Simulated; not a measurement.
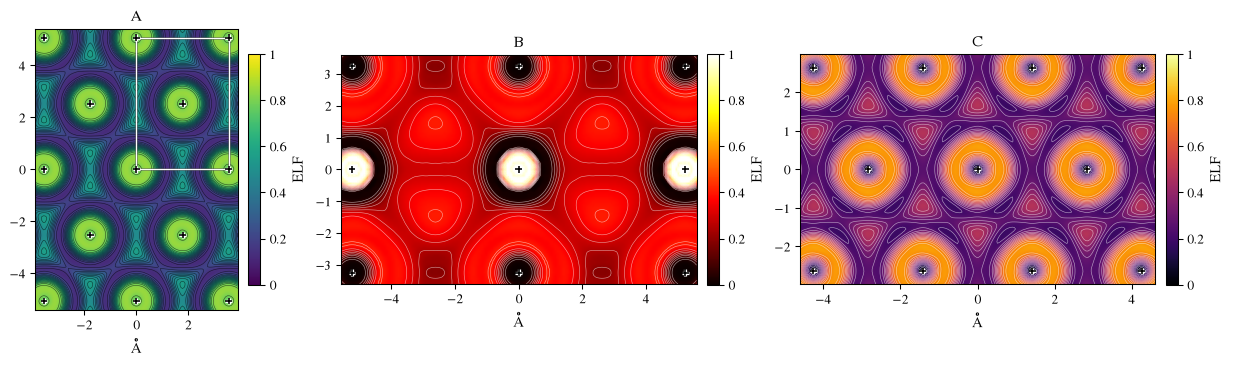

The electron localisation function of 3 systems, each on a plane through atoms (crosses mark nuclei in the plane).

Theory: DFT r2SCAN, scalar-relativistic, plane waves, PAW.

System 1: Nb, the (011̄) plane of the conventional cell. Space group Immm; changed on purpose from its base cell (strain -0.1000 x Voigt [0, 0, 0, 0, 0, 1], atoms carried along); computed pressure about −2 GPa in this cell; computed without spin polarisation.

System 2: LiPb, the (100) plane of the conventional cell. Space group R-3m; changed on purpose from its base cell (strain +0.050 along x and y, +0.050 along z, atoms carried along); computed pressure about −4 GPa in this cell; computed without spin polarisation.

```yaml
crystal:
  lattice:
    - [5.23635, 0.00000, 0.00000]
    - [-2.61818, 4.53481, 0.00000]
    - [0.00000, 0.00000, 6.49741]
  atoms:
    - { symbol: Li, position: [0.33333, 0.66667, 0.16667] }
    - { symbol: Li, position: [0.00000, 0.00000, 0.50000] }
    - { symbol: Li, position: [0.66667, 0.33333, 0.83333] }
    - { symbol: Pb, position: [0.00000, 0.00000, 0.00000] }
    - { symbol: Pb, position: [0.66667, 0.33333, 0.33333] }
    - { symbol: Pb, position: [0.33333, 0.66667, 0.66667] }
```

System 3: Hf, the (011̄) plane of the conventional cell. Space group I4/mmm; changed on purpose from its base cell (strain -0.015 along x and y, +0.000 along z, atoms carried along); computed pressure about −3 GPa in this cell.

```
Hf
1.0
     3.55585    0.00000    0.00000
     0.00000    3.55585    0.00000
     0.00000    0.00000    3.61000
Hf
2
Cartesian
  0.0000 0.0000 0.0000
  1.7779 1.7779 1.8050
```

**Match each panel to its system.**

Panel A is system 3, Hf: the plane holds Hf. Hf–Hf (3.10 Å): the ELF is about 0.20 at the midpoint; no localised pair shows between them. Panel B is system 2, LiPb: the plane holds Li and Pb. Panel C is system 1, Nb: the plane holds Nb. Nb–Nb (2.84 Å): the ELF is about 0.25 at the midpoint (no shared electron pair shows on this line).

Run times: 3 timed runs behind this (r2SCAN single point) needed 27 to 43 s of wall time each, on one thread of Arm Neoverse V1. Launch command: `dft run input.yaml --threads 1 --pin off --max-ram 2560MiB --backend cpu --events-out ev --progress --plain --runs-dir out`. The hosts were shared with other jobs. The program was a development build.
